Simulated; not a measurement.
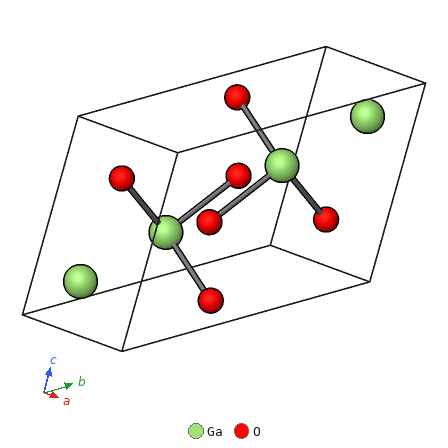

System: Ga₂O₃, space group R-3c (No. 167). The picture shows the cell.

The given structure:
```
CELL_PARAMETERS angstrom
2.52872 1.45996 4.54104
-2.52872 1.45996 4.54104
0.00000 -2.91992 4.54104
ATOMIC_POSITIONS crystal
Ga 0.35587 0.35587 0.35587
Ga 0.14413 0.14413 0.14413
Ga 0.64413 0.64413 0.64413
Ga 0.85587 0.85587 0.85587
O 0.55317 0.94683 0.25000
O 0.25000 0.55317 0.94683
O 0.94683 0.25000 0.55317
O 0.44683 0.05317 0.75000
O 0.75000 0.44683 0.05317
O 0.05317 0.75000 0.44683
```

Method: homogeneous strain of a crystal along one Voigt pattern with engineering shear, fractional coordinates fixed, by plane-wave density functional theory with PAW datasets, free energies less that of the undisturbed cell, pressure positive in compression; scalar-relativistic. Level: PBE, no spin polarisation.

```csv
setting,value
wave cutoff,420 eV
k mesh,6×6×6
occupations,Gaussian
smearing width,0.05 eV
k shift,"(0, 0, 0) (mesh steps)"
start,relaxed
strain pattern,"(0, 0, 0, 1, 0, 0) (xx yy zz yz xz xy with engineering shear)"
```

Describe the result: the energy change, tensile stress summed over the strain pattern, pressure and gap on the k mesh against strain. The strain takes the values −0.0600, −0.0450, −0.0300, −0.0150, 0.0000, 0.0150, 0.0300, 0.0450, 0.0525, 0.0600.

The energy rises on both sides of the starting structure, which is therefore the lowest of these points. The energy change is 10.17 meV/atom at strain −0.0600 and 9.92 meV/atom at 0.0600; the lowest computed point is at strain 0.0000 (0.00 meV/atom), and no other minimum shows. The tensile stress summed over the strain pattern rises from −5.5 GPa at strain −0.0600 to 5.2 GPa at 0.0600, and changes sign near 0.000. The pressure goes from 0.733 GPa at strain −0.0600 to 0.733 GPa at 0.0600, not monotonically, with a low of 0.026 GPa at 0.0000. The gap on the k mesh stays open and runs from 2.361 eV at strain −0.0600 to 2.371 eV at 0.0600, with its largest value, 2.402 eV, at 0.0000.

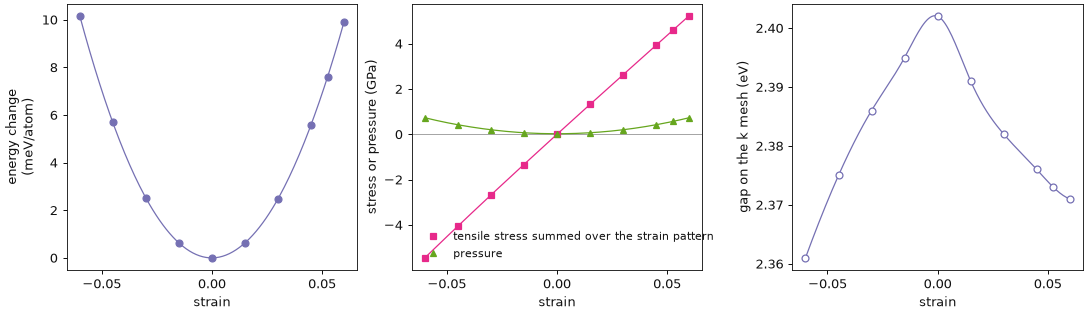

Cost: 10 of the runs behind this (PBE single point; inputs of 10 atoms) took 6.6 to 24 s of wall time each (median 22 s), on 2 threads of Arm Neoverse V2 or Intel Xeon at 2.5 GHz (Skylake/Cascade Lake). Launch command: `dft run input.yaml --threads 2 --pin off --max-ram 5120MiB --backend cpu --events-out ev --progress --plain --runs-dir out`. The hosts were shared, so the times are rough. The program was a development build.
